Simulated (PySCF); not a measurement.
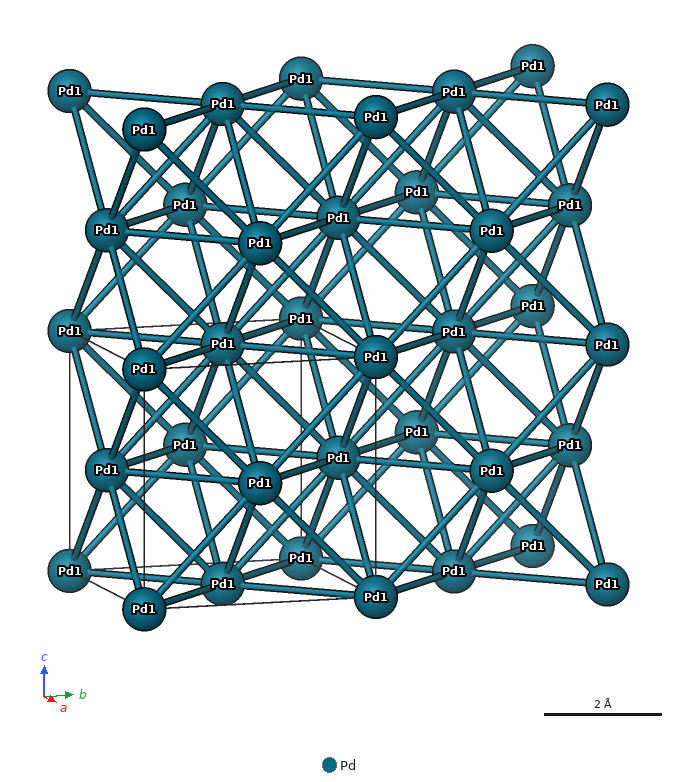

Figure 1. The input geometry (ball-and-stick view of the cell 4 times as large as that of the calculation, set on its symmetry axes, repeated 1 × 2 × 2, seen slightly off an axis; atoms are numbered from 1 in the order of the input). Near neighbours in the crystal (not all of them lie inside the picture): Pd has 12 Pd at 2.97 Å.

# Pd: density-of-states run

Pd (1 atom in the cell), computed with Kohn-Sham DFT of a periodic cell in Gaussian orbitals, PBE, DZVP-MOLOPT-SR/GTH-PBE, no spin polarisation (PySCF 2.14.0).

The structure derives from an entry of the Crystallography Open Database. Its volume is 1.25 times that of the source entry. It belongs to a series of runs on one base structure; here: volume = 1.25.

Log
```
Discarded 0 diffused primitive functions, 0 contracted functions

PySCF version 2.14.0

[INPUT] verbose = 4
[INPUT] num. atoms = 1
[INPUT] num. electrons = 18
[INPUT] charge = 0
[INPUT] spin (= nelec alpha-beta = 2S) = 0
[INPUT] symmetry False subgroup None
[INPUT] Mole.unit = A
[INPUT] Symbol           X                Y                Z      unit          X                Y                Z       unit  Magmom
[INPUT]  1 Pd     0.000000000000   0.000000000000   0.000000000000 AA    0.000000000000   0.000000000000   0.000000000000 Bohr   0.0

nuclear repulsion = -93.7248343448084
number of shells = 4
number of NR pGTOs = 96
number of NR cGTOs = 25
basis = DZVP-MOLOPT-SR-GTH-q18
ecp = {}
lattice vectors  a1 [0.000000000, 3.962384469, 3.962384469]
                 a2 [3.962384469, 0.000000000, 3.962384469]
                 a3 [3.962384469, 3.962384469, 0.000000000]
dimension = 3
low_dim_ft_type = None
Cell volume = 124.423
exp_to_discard = 0.02
rcut = 25.438014260058548 (nimgs = [6 6 6])
precision = 1e-08
pseudo = GTH-PBE-q18
ke_cutoff = 102
    = [27 27 27] mesh (19683 PWs)
[Cell] Point group symbol:  m-3m
time reversal: False
k-points in IBZ                         weights
  0:  0.000000,  0.000000,  0.000000    1/216
  1:  0.500000,  0.500000,  0.000000    3/216
  2:  0.500000,  0.500000,  0.500000    4/216
  3:  0.666667,  0.666667,  0.000000    6/216
  4:  0.666667,  0.666667,  0.333333    12/216
  5:  0.666667,  0.666667,  0.666667    8/216
  6:  0.833333,  0.500000,  0.333333    12/216
  7:  0.833333,  0.500000,  0.500000    24/216
  8:  0.833333,  0.666667,  0.333333    24/216
  9:  0.833333,  0.666667,  0.500000    24/216
 10:  0.833333,  0.833333, -0.000000    6/216
 11:  0.833333,  0.833333,  0.166667    24/216
 12:  0.833333,  0.833333,  0.333333    24/216
 13:  0.833333,  0.833333,  0.500000    24/216
 14:  0.833333,  0.833333,  0.666667    12/216
 15:  0.833333,  0.833333,  0.833333    8/216

******** <class 'pyscf.pbc.scf.smearing.SmearingKsymAdaptedKRKS'> ********
method = SmearingKsymAdaptedKRKS
initial guess = minao
damping factor = 0
level_shift factor = 0
DIIS = <class 'pyscf.scf.diis.CDIIS'>
diis_start_cycle = 1
diis_space = 8
diis_damp = 0
SCF conv_tol = 1e-07
SCF conv_tol_grad = None
SCF max_cycles = 60
direct_scf = True
direct_scf_tol = 1e-13

******** PBC SCF flags ********
N kpts (BZ) = 216
N kpts (IBZ) = 16
Exchange divergence treatment (exxdiv) = ewald
    madelung (= occupied orbital energy shift) = 0.09642472669219136
    Total energy shift due to Ewald probe charge = -1/2 * Nelec*madelung = -0.86782254023
DF object = <pyscf.pbc.df.fft.FFTDF object>
XC functionals = pbe
small_rho_cutoff = 0
Uniform grid, mesh = [27 27 27]
Set gradient conv threshold to 0.000316228
nelec by numeric integration = 18.000000000000018
init E= -127.254560152621
    sigma = 0.00183747  Optimized mu = 0.65545485443  entropy = 0.372772930865
nelec by numeric integration = 18.000000000000007
    Total E(T) = -127.055803882686  Free energy = -127.056488841763  E0 = -127.056146362224
cycle= 1 E= -127.055803882686  delta_E= 0.199  |g|= 2.05  |ddm|= 8.03
    sigma = 0.00183747  Optimized mu = 0.331935432803  entropy = 0.0381790188679
nelec by numeric integration = 18.000000000000004
    Total E(T) = -126.647721931629  Free energy = -126.64779208443  E0 = -126.64775700803
cycle= 2 E= -126.647721931629  delta_E= 0.408  |g|= 3.27  |ddm|= 14.7
    sigma = 0.00183747  Optimized mu = 0.543862955724  entropy = 0.565470748215
nelec by numeric integration = 18.000000000000004
    Total E(T) = -127.246610042547  Free energy = -127.247649078083  E0 = -127.247129560315
cycle= 3 E= -127.246610042547  delta_E= -0.599  |g|= 0.0437  |ddm|= 10.6
    sigma = 0.00183747  Optimized mu = 0.540958076972  entropy = 0.564181953856
nelec by numeric integration = 18.000000000000007
    Total E(T) = -127.246616279605  Free energy = -127.247652947019  E0 = -127.247134613312
cycle= 4 E= -127.246616279605  delta_E= -6.24e-06  |g|= 0.0519  |ddm|= 0.518
    sigma = 0.00183747  Optimized mu = 0.537879657424  entropy = 0.564881454378
nelec by numeric integration = 18.00000000000001
    Total E(T) = -127.246754917264  Free energy = -127.24779286999  E0 = -127.247273893627
cycle= 5 E= -127.246754917264  delta_E= -0.000139  |g|= 0.00236  |ddm|= 0.304
    sigma = 0.00183747  Optimized mu = 0.537986218759  entropy = 0.564833643602
nelec by numeric integration = 18.00000000000001
    Total E(T) = -127.246755286285  Free energy = -127.24779315116  E0 = -127.247274218722
cycle= 6 E= -127.246755286285  delta_E= -3.69e-07  |g|= 0.000127  |ddm|= 0.0102
    sigma = 0.00183747  Optimized mu = 0.537993010664  entropy = 0.564833997268
nelec by numeric integration = 18.000000000000004
    Total E(T) = -127.24675528645  Free energy = -127.247793151975  E0 = -127.247274219212
cycle= 7 E= -127.24675528645  delta_E= -1.65e-10  |g|= 4.59e-06  |ddm|= 0.000595
    sigma = 0.00183747  Optimized mu = 0.537993751687  entropy = 0.564833695456
nelec by numeric integration = 18.000000000000007
    Total E(T) = -127.246755286999  Free energy = -127.24779315197  E0 = -127.247274219485
Extra cycle  E= -127.246755286999  delta_E= -5.5e-10  |g|= 9.81e-06  |ddm|= 6.81e-05
converged SCF energy = -127.246755286999
levels (eV)
k  0.0000  0.0000  0.0000   -73.456 -34.867 -34.866 -34.866 9.176 12.668 12.668 12.668 13.785 13.785 40.472 40.472 40.472 43.734
k  0.5000  0.5000  0.0000   -73.434 -35.033 -34.934 -34.934 10.901 11.086 14.594 14.826 14.826 18.133 23.588 27.621 27.621 34.101
k  0.5000  0.5000  0.5000   -73.440 -35.041 -34.893 -34.893 10.889 12.650 12.650 14.613 14.613 16.202 20.509 35.751 35.751 40.590
k  0.6667  0.6667  0.0000   -73.440 -34.992 -34.917 -34.917 11.223 11.443 14.141 14.141 14.382 14.717 28.998 29.425 29.425 34.149
k  0.6667  0.6667  0.3333   -73.436 -34.986 -34.985 -34.912 11.624 12.169 12.829 13.721 14.307 20.021 22.477 24.466 30.954 38.536
k  0.6667  0.6667  0.6667   -73.444 -34.998 -34.886 -34.886 10.923 12.790 12.790 13.645 14.216 14.216 24.705 36.189 36.189 41.834
k  0.8333  0.5000  0.3333   -73.434 -35.008 -34.959 -34.934 11.434 11.639 13.225 14.031 14.826 20.619 23.769 24.673 25.614 39.120
k  0.8333  0.5000  0.5000   -73.436 -35.015 -34.944 -34.923 11.237 11.503 13.706 14.073 14.711 18.094 24.753 25.829 28.912 36.015
k  0.8333  0.6667  0.3333   -73.436 -35.004 -34.961 -34.918 11.927 11.942 12.621 13.629 14.565 20.408 21.220 27.259 27.536 40.134
k  0.8333  0.6667  0.5000   -73.439 -34.997 -34.940 -34.908 11.861 11.867 12.565 13.944 14.131 16.839 26.230 26.595 29.931 39.796
k  0.8333  0.8333 -0.0000   -73.451 -34.909 -34.883 -34.883 10.208 12.233 13.091 13.091 13.407 13.978 34.288 34.288 36.402 39.078
k  0.8333  0.8333  0.1667   -73.444 -34.973 -34.899 -34.898 11.259 12.136 12.826 13.271 14.351 14.475 27.353 32.190 33.954 36.883
k  0.8333  0.8333  0.3333   -73.439 -35.024 -34.919 -34.903 11.312 12.380 13.080 13.235 14.642 17.464 21.522 31.049 32.400 37.779
k  0.8333  0.8333  0.5000   -73.440 -35.010 -34.924 -34.893 11.441 12.478 13.065 13.118 14.103 16.544 23.289 29.610 34.863 39.671
k  0.8333  0.8333  0.6667   -73.447 -34.952 -34.902 -34.878 11.007 12.245 12.896 13.220 13.393 14.546 29.752 29.962 39.327 42.991
k  0.8333  0.8333  0.8333   -73.452 -34.910 -34.873 -34.873 9.947 12.526 12.852 12.852 13.754 13.754 31.946 37.938 37.938 46.937
Mulliken charges [-0.]
   -0.40    0.0000
    0.10    0.0000
    0.60    0.0000
    1.10    0.0000
    1.60    0.0000
    2.10    0.0000
    2.60    0.0000
    3.10    0.0000
    3.60    0.0000
    4.10    0.0000
    4.60    0.0000
    5.10    0.0000
    5.60    0.0000
    6.10    0.0000
    6.60    0.0000
    7.10    0.0000
    7.60    0.0000
    8.10    0.0000
    8.60    0.0000
    9.10    0.0217
    9.60    0.0140
   10.10    0.2312
   10.60    0.0577
   11.10    1.6306
   11.60    2.1674
   12.10    2.2534
   12.60    2.8577
   13.10    3.6738
   13.60    2.0542
   14.10    3.4354
   14.60    3.0787
   15.10    0.1180
   15.60    0.0000
   16.10    0.0858
   16.60    0.7200
   17.10    0.1616
   17.60    0.3942
   18.10    0.6627
   18.60    0.0026
   19.10    0.0000
   19.60    0.0057
   20.10    0.3322
   20.60    0.6361
   21.10    0.4425
   21.60    0.5396
   22.10    0.0128
   22.60    0.2115
   23.10    0.2686
   23.60    0.2988
   24.10    0.0415
   24.60    0.9660
```

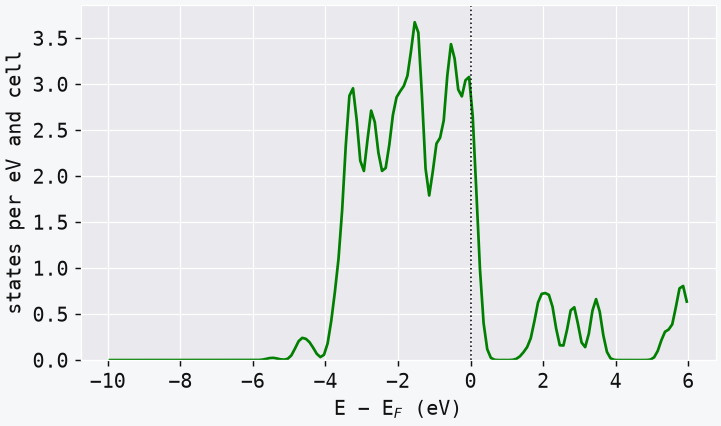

Figure 2. Density of states from the levels on the mesh of the run, whose fine structure reflects that mesh, with energies from the Fermi level of the run. At the top of the window the curve may fall because the computed bands end.

The run was set up as follows.

The input
```python
import json
import numpy as np
from pyscf.pbc import gto, scf, dft, df

cell = gto.Cell()
cell.a = '''
  0.0000000000    2.0968035621    2.0968035621
  2.0968035621    0.0000000000    2.0968035621
  2.0968035621    2.0968035621    0.0000000000'''
cell.atom = '''
Pd   0.0000000000    0.0000000000    0.0000000000'''
cell.unit = 'A'
cell.basis = 'DZVP-MOLOPT-SR-GTH-q18'
cell.pseudo = 'GTH-PBE-q18'
cell.ke_cutoff = 102  # hartree
cell.exp_to_discard = 0.02
cell.precision = 1e-08
cell.space_group_symmetry = True
cell.symmorphic = False
cell.max_memory = 5880  # MB
cell.verbose = 4
cell.build()

res = {}
kpts = cell.make_kpts([6, 6, 6], space_group_symmetry=True, time_reversal_symmetry=True)
cell.space_group_symmetry = False  # the mesh holds the operations; no search on the supercells of the integral code
mf = dft.KRKS(cell, kpts, xc='pbe')
mf = mf.multigrid_numint()
mf = mf.smearing(sigma=0.00183747, method='fermi')  # hartree
mf.conv_tol = 1e-07
mf.max_cycle = 60

mf.kernel()
res.update(converged=bool(mf.converged), e_tot=mf.e_tot, nelec=cell.nelectron, nao=cell.nao, mesh=list(map(int, cell.mesh)), a=cell.lattice_vectors().tolist(), coords=cell.atom_coords().tolist(),
           mo_energy=[np.real(x).tolist() for x in mf.mo_energy], mo_occ=[np.real(x).tolist() for x in mf.mo_occ])
res.update(e_free=mf.e_free, e_zero=mf.e_zero)
res.update(kpts=kpts.kpts_scaled_ibz.tolist(), weights=kpts.weights_ibz.tolist())
res['parts'] = {k: float(np.real(v)) for k, v in mf.scf_summary.items() if np.isscalar(v)}
json.dump(res, open('results.json', 'w'))
if not mf.converged:
    raise SystemExit('SCF not converged')

print('levels (eV)')
for i, kp in enumerate(res['kpts'][:40]):
    print('k %7.4f %7.4f %7.4f  ' % tuple(kp), ' '.join('%.3f' % (x * 27.211386) for x in res['mo_energy'][i][:14]))

mf = mf.to_khf()  # unfold to the whole mesh
kpts = mf.kpts
# Mulliken populations
dm, s = np.asarray(mf.make_rdm1()), np.asarray(mf.get_ovlp())
sites = cell.aoslice_by_atom()[:, 2:]
tot = np.einsum('kij,kji->i', dm, s).real / len(kpts)
res['mulliken'] = [cell.atom_charge(i) - tot[a0:a1].sum() for i, (a0, a1) in enumerate(sites)]
print('Mulliken charges', np.round(res['mulliken'], 5))

# density of states, Gaussians of 0.15 eV
e = np.asarray(mf.mo_energy).real.reshape(1, -1) * 27.211386
ef = mf.get_fermi()
ef = np.max(ef) * 27.211386
x = np.arange(-15, 10.01, 0.1) + round(ef, 1)
dos = np.exp(-((x[:, None, None] - e) / 0.15) ** 2 / 2).sum(-1).T / (0.15 * np.sqrt(2 * np.pi) * len(kpts)) * 2
res.update(dos_e=x.tolist(), dos=dos.tolist())
for a, b in zip(x[::5], dos.T[::5]):
    print('%8.2f' % a, ' '.join('%9.4f' % y for y in b))
res['done'] = True
json.dump(res, open('results.json', 'w'))
```

Run as:
```bash
OMP_NUM_THREADS=4 python -u run.py > log
```

Summary

| quantity | value |
| --- | --- |
| outcome | converged |
| space group (tolerance 0.01 Å) | Fm-3m (225) |
| electrons treated | 18 |
| free energy | −3462.5888 eV |
| total energy | −3462.5606 eV |
| Fermi energy of the self-consistent step | 14.640 eV |
| gap on the k-point mesh | none (metallic) |
| hardware | 4 threads of AMD EPYC (Zen 3), 192 GiB of memory available, shared host |
| wall time | 39 s (CPU time 2.3 min) |
| peak memory | 1.7 GiB |
